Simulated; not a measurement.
**NbN: 5 runs along one coordinate**

System: NbN (P6₃/mmc, 4 atoms in the cell).
Method: DFT PBE, scalar-relativistic, plane waves, PAW, no spin polarisation.

The 5 runs differ only in the geometry, by a strain of the cell at fixed fractional positions. Against run 3, the strain is εzz = η. The structure derives from an entry of the Crystallography Open Database.

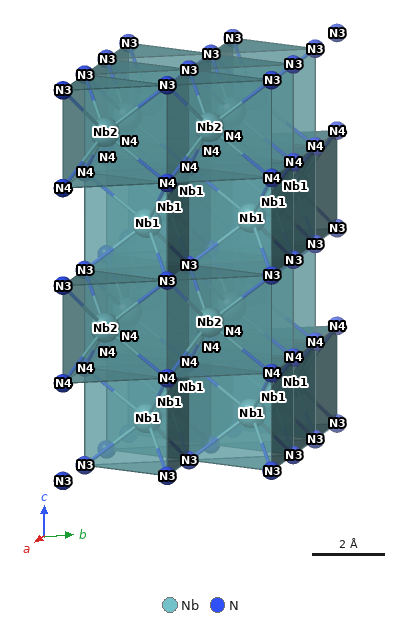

Figure 1. The structure of run 3 (polyhedral view of the cell of the calculation, repeated 3 × 2 × 2, seen slightly off an axis; polyhedra are completed across the faces of the cell; atoms are numbered from 1 in the order of the input).

## Input of run 3
```yaml
crystal:
  lattice:
    - [3.085681183, 0.0, 0.0]
    - [-1.5428405915, 2.6722782924, 0.0]
    - [0.0, 0.0, 5.538]
  atoms:
    - { symbol: Nb, position: [0.3333333333, 0.6666666667, 0.25] }
    - { symbol: Nb, position: [0.6666666667, 0.3333333333, 0.75] }
    - { symbol: "N", position: [0.0, 0.0, 0.0] }
    - { symbol: "N", position: [0.0, 0.0, 0.5] }
basis:
  ecutwfc: 420
kpoints:
  mp_grid: { grid: [18, 18, 10] }
hamiltonian:
  xc: pbe
scf:
  occupations: { method: gaussian, width: 0.15 }
output:
  forces: true
  stress: true
  eigenvalues: true
```

Run 2 differs from it as follows:
```diff
-    - [0.0, 0.0, 5.538]
+    - [0.0, 0.0, 5.31648]
```

## Results, with one run withheld

```tsv
run	strain parameter η (%)	free energy per atom, from the lowest run given (meV)	pressure (GPa)
1	−8.0000	94.91	8.68
2	−4.0000	?	?
3	0.0000	0.00	−16.88
4	4.0000	46.24	−25.54
5	8.0000	142.36	−32.10
```

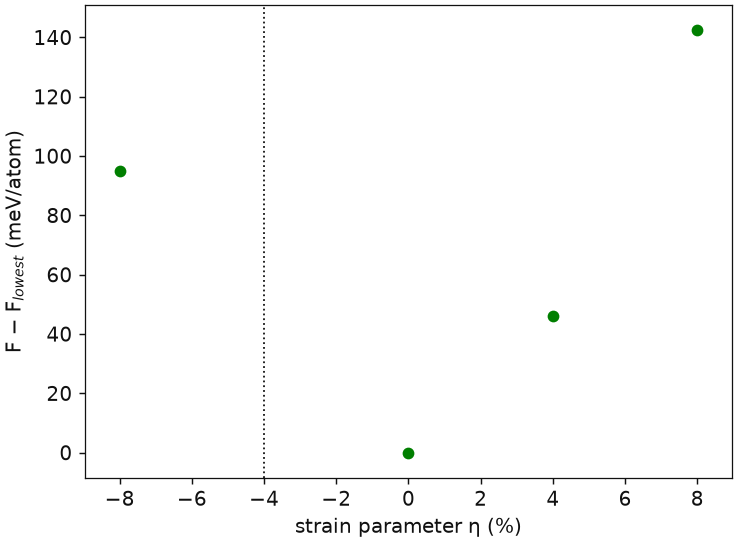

Figure 2. Free energy per atom of the runs given; the dotted line marks run 2.

Estimate the energy of run 2 from the others.

A quadratic polynomial in the coordinate, fitted to the 4 runs given, misses them by at most 2.75 meV per atom. With x = η − 1.0000, it reads F = 6.9374 + 6.7051 x + 1.8269 x² (meV per atom). At run 2 it gives 19.08 meV per atom, and the run itself gives 12.84. The fit has its minimum at η = −0.8351 %.

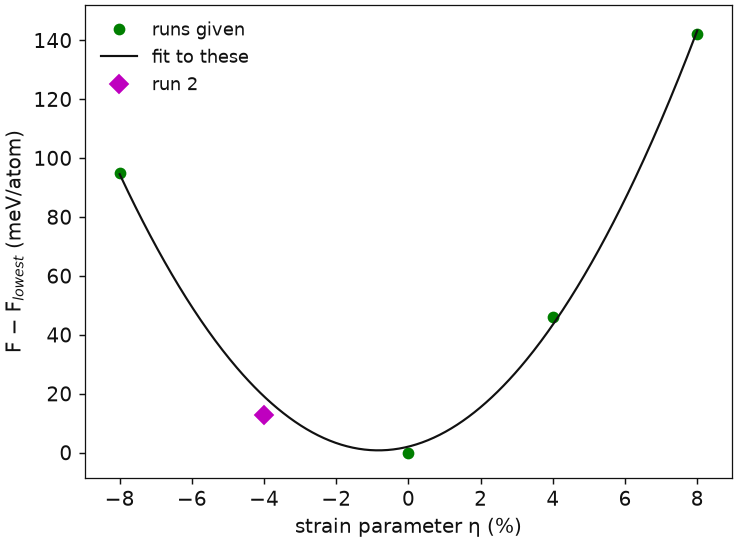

Figure 3. The fit and the withheld run.

## Output, shortened to warnings, some set-up lines, iterations and results (run 2)
```
Basis set: ecut = 420 eV, 845 PW (Γ), exchange–correlation on 48×48×72 points (8 copies of the dense FFT grid, shifted against one another)
Symmetry: 24 space group operations
k-points: 222 of 3240
Initial density: superposition of atomic densities (neutral atoms: chi_scale 0, normalization atom), corrected by the library's trained network
[...]
SCF iter   1: F=—  HF=-9876.784496 eV  |F-HF|=—  |Δ(HF+E_count)|=         —  Δρ=1.14e-2  dr2=2.85e-2  ethr=1.77e-3  ⟨swp⟩=5.0  Hψ=21056  notcnv=0
SCF iter   2: F=—  HF=-9876.782592 eV  |F-HF|=—  |Δ(HF+E_count)|=   1.90e-3  Δρ=6.64e-3  dr2=9.84e-3  ethr=7.90e-5  ⟨swp⟩=1.0  Hψ=6660  notcnv=0
SCF iter   3: F=—  HF=-9876.782197 eV  |F-HF|=—  |Δ(HF+E_count)|=   3.95e-4  Δρ=1.95e-3  dr2=1.77e-3  ethr=2.73e-5  ⟨swp⟩=2.5  Hψ=7111  notcnv=0
SCF iter   4: F=—  HF=-9876.781853 eV  |F-HF|=—  |Δ(HF+E_count)|=   3.44e-4  Δρ=5.32e-4  dr2=7.48e-5  ethr=4.91e-6  ⟨swp⟩=2.0  Hψ=6832  notcnv=0
SCF iter   5: F=—  HF=-9876.781848 eV  |F-HF|=—  |Δ(HF+E_count)|=   5.23e-6  Δρ=6.68e-5  dr2=9.57e-7  ethr=2.08e-7  ⟨swp⟩=2.7  Hψ=8399  notcnv=0
SCF iter   6: F=-9876.781848 eV  HF=-9876.781848 eV  |F-HF|=3.92e-9  |Δ(HF+E_count)|=   4.19e-7  Δρ=1.21e-5  dr2=4.06e-8  ethr=2.78e-10  ⟨swp⟩=6.0  Hψ=21362  notcnv=0
SCF 1 converged in 6 iterations: F = -9876.781848 eV  dr2 = 4.06e-8
SCF converged after 6 iterations
Free energy (F): -9876.781848 eV
Harris-Foulkes:  -9876.781848 eV  (|F-HF|=3.92e-9)
Internal energy: -9876.767809 eV  (E = F + TS)
E sigma→0 (E₀):  -9876.774829 eV
Entropy (-TS):   -0.014039 eV (-3.510 meV/atom)
Fermi energy:    19.675847 eV
--- Per-component energies (eV) ---
  E_band       = -45.245626
  E_kinetic    = 1052.256776
  E_local      = -1495.576225  (includes V_loc(G=0)·N_el)
  E_nonlocal   = 326.738063
  E_hartree    = 451.779014
  E_xc         = -473.126078
  E_vxc        = -581.419441  (∫ρ·V_xc dr)
  E_paw        = -6399.679172  (= ΣΔE_a)
  E_vpaw       = -250.802086  (= ΣTr[D̂ρ^β])
  E_aug_tail   = 0.000191  (compensation charges beyond the density's cutoff)
  E_ewald      = -3339.160380
  E_smearing   = -0.014039  (= −TS)
  E_closure    = -0.000000  (closes the sum)
  Σ components = -9876.781848   (vs F -9876.781848, Δ=0.00e0)
--- Forces (eV/Å), atoms counted from 1 ---
  atom   1  Nb     0.00000000     0.00000000     0.00000000
  atom   2  Nb     0.00000000    -0.00000000     0.00000000
  atom   3  N      0.00000000     0.00000000    -0.00000000
  atom   4  N      0.00000000    -0.00000000    -0.00000000
  max |Σ_I F_I| component: 9.25e-18 eV/Å
--- Stress (GPa, compression-positive) ---
      -16.481147      -0.000000       0.000000
        0.000000     -16.481147       0.000000
        0.000000       0.000000      15.932180
  P = ⅓ Tr σ = -5.6767 GPa (-56.767 kbar)
```

Timing: 5 timed runs behind this (PBE single point; inputs of 4 atoms) took 2.6 to 3.7 s of wall time each (median 2.9 s), on one thread (processor not recorded). The program was a development build.
